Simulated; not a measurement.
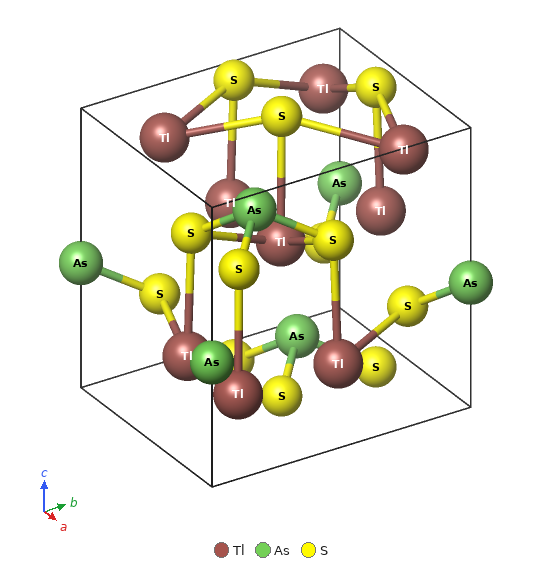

The structure above is drawn in ball-and-stick style and viewed slightly off an axis. Thin lines show the conventional unit cell, with boundary atoms drawn in all their periodic places. Cell: a = 9.48 Å, b = 9.48 Å, c = 6.92 Å, α = 90.00°, β = 90.00°, γ = 120.00°.

Origin: a structure as deposited in the Crystallography Open Database, scaled to 97.2 % of the listed volume; unrelaxed. It was run through an electronic-structure code as a DFT input.

Explain the picture.

This is Tl₃AsS₃. Space group R3m (No. 160), lattice rhombohedral (trigonal R). The cell comprises 3 formula units: 9 Tl, 3 As, 9 S. Around each Tl lie three S in a trigonal pyramidal arrangement at about 3.0 to 3.1 Å. Each As atom has three S in a trigonal pyramidal arrangement at about 2.2 Å around it. The coordination shell of S holds three Tl and one As (about 3.0 to 3.1 Å to Tl, 2.2 Å to As). The bonds build a three-dimensional framework.

Computational set-up: DFT, PAW plane waves, PBE, plane-wave cutoff 420 eV, k-points about 0.24 Å⁻¹ apart, Gaussian smearing of 0.028 eV, no spin polarisation.

What does the calculation say: metal or gapped?

A semiconductor at this level, with a gap of 1.05 eV on the k-mesh.

Predict the Bader charges.

Tl +0.52 e; As +0.79 e; S -0.79 e.

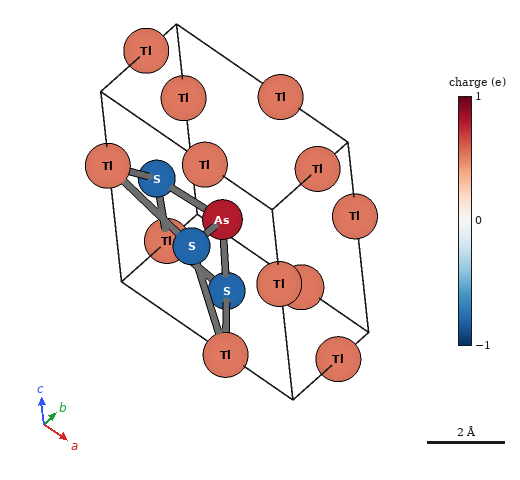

The atoms coloured by those charges. The run's cell of 7 atoms is drawn, so axes and origin can differ from the first picture.

Do the forces and the stress vanish for this geometry?

No. The largest force is 1.15 eV/Å, on As. The pressure is 4.3 GPa, so the cell would expand.

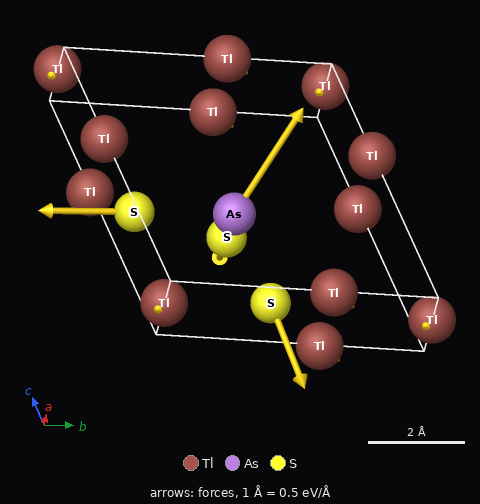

The forces as arrows. The run's cell of 7 atoms is drawn, so axes and origin can differ from the first picture.

The run behind this (7 atoms in its input) needed 2 min of wall time on one thread (processor not recorded). The command was `dft run input.yaml --threads 1 --pin off --max-ram 2560MiB --backend cpu --events-out ev --progress --plain --runs-dir out`. The program was a development build.
